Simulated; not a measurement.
System: BaF2, space group P6_3/mmc (No. 194), 6 atoms in the cell.

```
Ba F
1.0
     4.45539    0.00000    0.00000
    -2.22770    3.85848    0.00000
     0.00000    0.00000    6.21667
Ba F
2 4
Direct
  0.66667 0.33333 0.75000
  0.33333 0.66667 0.25000
  0.33333 0.66667 0.75000
  0.66667 0.33333 0.25000
  0.00000 0.00000 0.00000
  0.00000 0.00000 0.50000
```

Level of theory: r2SCAN, all-electron LAPW, no spin polarisation, no spin-orbit coupling, 7×7×5 k mesh.

What does the calculation give for the electronic structure? The path is Γ–M–K–Γ–A–L–H–A.

The material is gapped. The gap along this path is 6.67 eV and indirect, from the valence-band top at Γ to the conduction-band bottom at K; the smallest direct gap is 6.79 eV, at Γ. The top valence level at Γ is a single band, not degenerate (spin aside). The top valence band spans 0.5 eV and the lowest conduction band 2.2 eV. The direct gaps are 7.77 eV at M, 6.83 eV at K and 8.51 eV at L.

Spin-orbit coupling is left out, which matters for Ba. LDA, GGA and most meta-GGA functionals understate gaps. The cell is at −3 GPa in this functional. The usual form of BaF2 is fluorite.

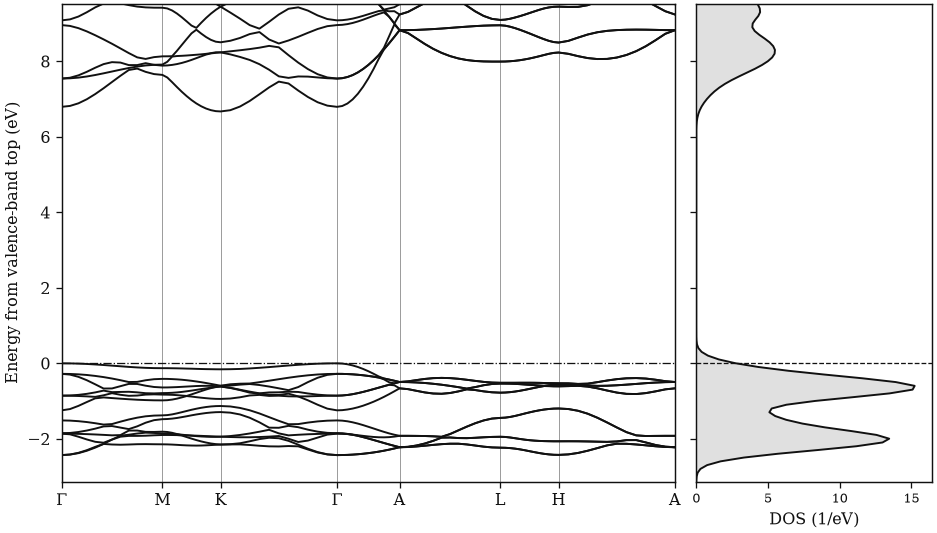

Band structure and density of states. Energies are counted from the top of the valence band. The path runs straight from each named point to the next. The DOS curve is built from the levels of the k mesh with Gaussians 0.55 eV wide, which also blur the band edges; ripples of that width can come from the mesh.

Timing: the r2SCAN band structure behind this (6 atoms in its input) needed 17 s on 4 threads of Arm Neoverse V2, with a peak memory of 0.55 GiB. The command was `dft run input.yaml --threads 4 --pin off --max-ram 12288MiB --backend cpu --events-out ev --progress --plain --runs-dir out`. The host was shared, and the program was a development build.
